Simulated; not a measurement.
# AgI (Fm-3m): relaxations under a series of pressures, by script

How does AgI (Fm-3m) give way under pressure? Wanted for AgI (Fm-3m): relaxations under a series of pressures.

Computed with an electronic-structure code through its Python package. Level of theory: DFT LDA, plane waves, PAW.

### Step 1. The system

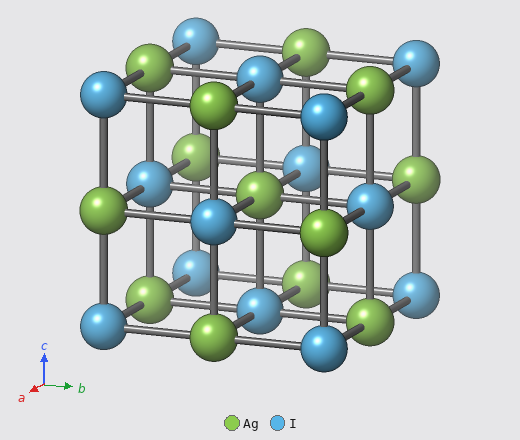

The structure that the script starts from, seen slightly off an axis (silver green, iodine blue). The cell is the conventional one. Atoms on cell faces are repeated.

The script holds or builds the structure itself.

### Step 2. Script

Contents of run_compress.py:

```python
# -*- coding: utf-8 -*-
'''Volume and enthalpy of AgI against pressure.'''

import warnings

import dft as az
import numpy as np

def edges_and_angles(cell):
    cell = np.asarray(cell)
    a, b, c = np.linalg.norm(cell, axis=1)
    cosines = cell[1] @ cell[2] / (b * c), cell[0] @ cell[2] / (a * c), cell[0] @ cell[1] / (a * b)
    return (a, b, c, *np.degrees(np.arccos(cosines)))

warnings.simplefilter('ignore', az.DeckWarning)

vectors = np.array([
    [0.0, 2.9285, 2.9285],
    [2.9285, 0.0, 2.9285],
    [2.9285, 2.9285, 0.0],
])
cell = (
    az.Lattice.of(vectors)
    .atom('Ag', (0.5, 0.5, 0.5))
    .atom('I', (0.0, 0.0, 0.0))
)

setup = (
    cell.calculation()
    .functional('lda')
    .pseudopotentials('paw')
    .kpoints(mesh=(6, 6, 6))
    .occupations(az.OccupationsMethod.FERMI_DIRAC)
)

# H = F + PV, with 1 GPa A^3 = 1/160.21766 eV
rows = []
for pressure in [0, 5, 10, 20]:
    out = setup.relax(cell=True, pressure=pressure, max_steps=60).run()
    cell = out.lattice.cell_ang
    n_atoms = len(out.lattice.sites)
    volume = abs(np.linalg.det(cell)) / n_atoms
    enthalpy = out.report['free_energy_ev'] / n_atoms + pressure * volume / 160.21766
    rows.append((pressure, volume, enthalpy, *edges_and_angles(cell)))
    print(f'{pressure} GPa done: {volume:.4f} A^3/atom')

print(' P (GPa)  V (A^3/atom)  H (eV/atom)     a       b       c')
for row in rows:
    print('{:8.1f} {:12.4f} {:14.5f} {:7.4f} {:7.4f} {:7.4f}'.format(*row[:6]))
p, v = np.array([row[0] for row in rows], float), np.array([row[1] for row in rows])
print('mean bulk modulus between rows (GPa):', np.round(-np.diff(p) / np.diff(np.log(v)), 1))
```

### Step 3. The input behind the calls

The engine receives this input (first run):

```yaml
crystal:
  lattice:
    - [0.0, 2.9285, 2.9285]
    - [2.9285, 0.0, 2.9285]
    - [2.9285, 2.9285, 0.0]
  atoms:
    - { symbol: Ag, position: [0.5, 0.5, 0.5] }
    - { symbol: I, position: [0.0, 0.0, 0.0] }
kpoints:
  mp_grid:
    grid: [6, 6, 6]
hamiltonian:
  xc: lda
  pseudopotentials:
    kind: paw
scf:
  occupations:
    method: fermi_dirac
relax:
  max_steps: 60
  cell:
    p_target: 0.0
```

### Step 4. The run

Launch:

```console
python run_compress.py
```

Standard output:

```text
0 GPa done: 25.6484 A^3/atom
5 GPa done: 23.8040 A^3/atom
10 GPa done: 22.5667 A^3/atom
20 GPa done: 20.8500 A^3/atom
 P (GPa)  V (A^3/atom)  H (eV/atom)     a       b       c
     0.0      25.6484    -7407.11760  4.1706  4.1706  4.1706
     5.0      23.8040    -7406.34833  4.0682  4.0682  4.0682
    10.0      22.5667    -7405.62588  3.9964  3.9964  3.9964
    20.0      20.8500    -7404.27508  3.8924  3.8924  3.8924
mean bulk modulus between rows (GPa): [ 67.   93.7 126.4]
```

Wall time 21 s (1 thread of Arm Neoverse V1, shared host); peak memory 0.39 GiB.

### Step 5. The engine's runs

From the records of these 4 runs:

| run | pressure asked (GPa) | energy from run 1 (meV/atom) | final volume (Å³/atom) | pressure (GPa) | SCF cycles in all | CPU time (s) |
| --- | --- | --- | --- | --- | --- | --- |
| 1 | 0 | 0.00 | 25.65 | -0.03 | 20 | 3.7 |
| 2 | 5 | 26.41 | 23.80 | 5.01 | 32 | 5.8 |
| 3 | 10 | 83.21 | 22.57 | 9.97 | 27 | 4.7 |
| 4 | 20 | 239.81 | 20.85 | 19.99 | 32 | 5.5 |

Energies are free energies F = E - TS of the smeared occupations. 

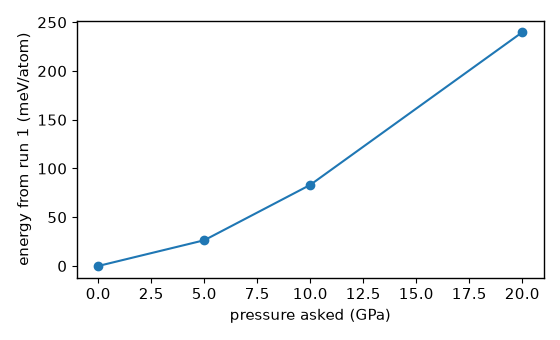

Energy against pressure asked; lines join the points.

### Step 6. How the relaxation of run 1 went

Relaxation path:

| step | E - E(step 1) (eV/cell) | largest force component (eV/Å) | pressure (GPa) | volume (Å³) |
| --- | --- | --- | --- | --- |
| 1 | 0.0000 | 0.0000 | 1.19 | 50.23 |
| 2 | -0.0023 | 0.0000 | -0.62 | 51.87 |
| 3 | -0.0036 | 0.0000 | -0.03 | 51.30 |
| 4 | -0.0038 | 0.0000 | -0.03 | 51.30 |

Step 1 is the start. Step 4 repeats the geometry before it on a plane-wave basis chosen anew for that cell, so its energy need not be comparable with the rows above.

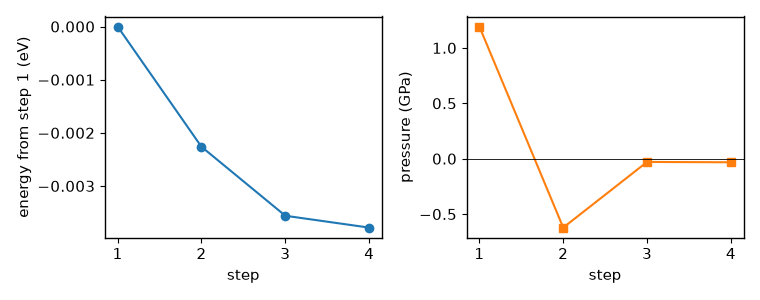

Energy and pressure along the relaxation.

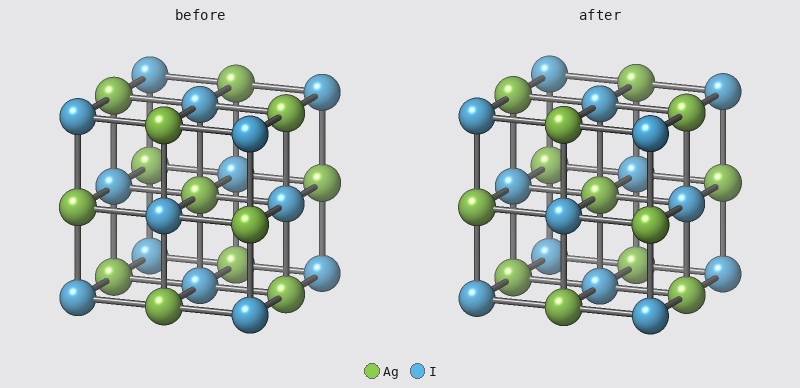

Before and after, at one scale. The change is too small to see at this scale.

Lengths and angles in the start's conventional setting:

«Before» is this run's own start.

|  | before | after | change |
| --- | --- | --- | --- |
| a (Å) | 5.857 | 5.898 | +0.7 % |
| b (Å) | 5.857 | 5.898 | +0.7 % |
| c (Å) | 5.857 | 5.898 | +0.7 % |
| volume (Å³/atom) | 25.12 | 25.65 | +2.1 % |
| shortest distance (Å) | 2.929 | 2.949 | +0.7 % |
| space group (0.01 Å) | Fm-3m | Fm-3m | same |

Forces and stress were held to the start's 48 operations: a distortion of lower symmetry was not tested.

### Step 7. How the relaxation of run 4 went

Step by step:

```
step  E - E(step 1) (eV/cell)  largest force component (eV/Å)  pressure (GPa)  volume (Å³)
   1                   0.0000                          0.0000            1.19        50.23
   2                   0.3073                          0.0000           14.97        43.24
   3                   0.5462                          0.0000           22.06        41.15
   4                   0.4697                          0.0000           19.88        41.73
   5                   0.4738                          0.0000           20.00        41.70
   6                   0.4758                          0.0000           19.99        41.70
```

Step 1 is the start. Step 6 repeats the geometry before it on a plane-wave basis chosen anew for that cell, so its energy need not be comparable with the rows above.

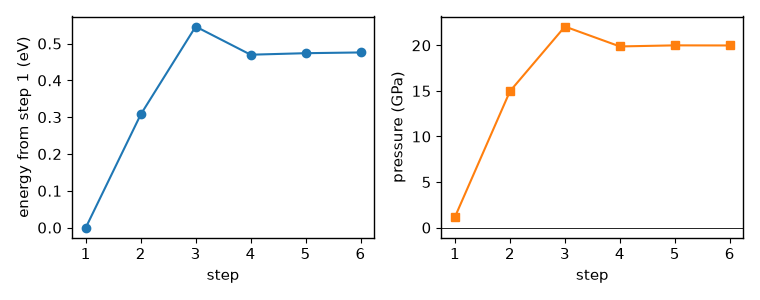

Energy and pressure along the relaxation.

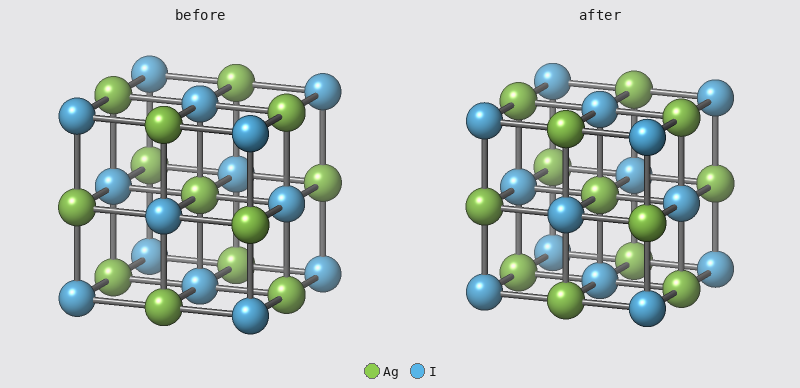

The structure before (left) and after (right) the relaxation, drawn at the same scale.

Lengths and angles in the start's conventional setting:

«Before» is this run's own start.

|  | before | after | change |
| --- | --- | --- | --- |
| a (Å) | 5.857 | 5.505 | -6.0 % |
| b (Å) | 5.857 | 5.505 | -6.0 % |
| c (Å) | 5.857 | 5.505 | -6.0 % |
| volume (Å³/atom) | 25.12 | 20.85 | -17.0 % |
| shortest distance (Å) | 2.929 | 2.752 | -6.0 % |
| space group (0.01 Å) | Fm-3m | Fm-3m | same |

Forces and stress were held to the start's 48 operations: a distortion of lower symmetry was not tested.

Under a set pressure the enthalpy E + pV is minimised, so E itself may rise.

### Step 8. What came out

```
                                   quantity            value
bulk modulus between neighbouring pressures  67 to 126.4 GPa
                              runs compared                4
                            range of energy  239.81 meV/atom
```

What this shows: The crystal stiffens as it is compressed. The volume falls from 25.65 Å³ an atom at 0 GPa to 20.85 at 20 GPa, by 18.7 %. Between 0 and 5 GPa, -V dP/dV is about 67 GPa, a mean over that step. In run 1, the volume grew by 2.1 % over 2 moves, and the space group stayed Fm-3m. In run 4, the volume shrank by 17.0 % over 4 moves under the 20 GPa asked, and the space group stayed Fm-3m. What to keep in mind:
- At a fixed pressure a relaxation lowers the enthalpy F + PV, while F alone can rise.
- Symmetry holds the cell in this phase, so another phase that may be stable under pressure is not reached.
